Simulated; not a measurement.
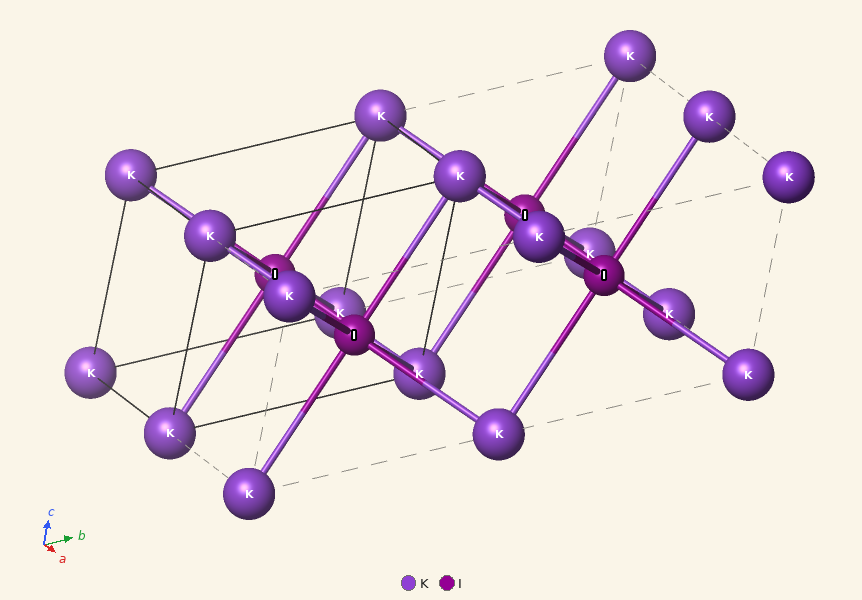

We look at a ball-and-stick model of the crystal slightly off an axis. The simulation cell (solid box) is repeated to 2×2×1 cells.

Input used:
```yaml
crystal:
  lattice:
    - [0.0299515839, 3.5445661365, 3.5445661365]
    - [3.5445661365, 0.0299515839, 3.5445661365]
    - [3.5745177203, 3.5745177203, -1.0e-10]
  atoms:
    - { symbol: K, position: [0.0, 0.0, 0.0] }
    - { symbol: I, position: [0.5, 0.5, 0.5] }
kpoints:
  mp_grid: { grid: [4, 4, 4] }
hamiltonian:
  xc: pbe
scf:
  occupations: { method: fixed }
gw:
  n_empty_bands: 371
  ecut_chi: 150
  qp_bands: [v2, c2]
  qp_kpoints: band_edges
  screening: { model: contour_deformation }
```
Run as:
```sh
dft run input.yaml --threads 4 --pin off --max-ram 5529MiB --backend cpu --events-out ev --progress --plain --runs-dir out
```

Method used: unnamed code, G0W0 on PBE, plane waves, PAW. It ran with plane waves up to 420 eV, k-mesh 4×4×4, no spin polarisation.

**Is the electronic structure metallic or gapped?**

An insulator with a GW gap of 6.07 eV on the k-mesh; by the Kohn–Sham levels that the GW step starts from, with a gap of 3.92 eV, direct.

The structure was taken from a structure based on an entry of the Crystallography Open Database. Earlier steps of the study may have refined or changed the cell and positions. A calculation with the program used it as input.

Timing: the run behind this (2 atoms in its input) took 80 s (wall time) on 4 threads of Intel Xeon 6975P-C (Granite Rapids), with a peak memory of 1.3 GiB. The host was shared, and the program was a development build.
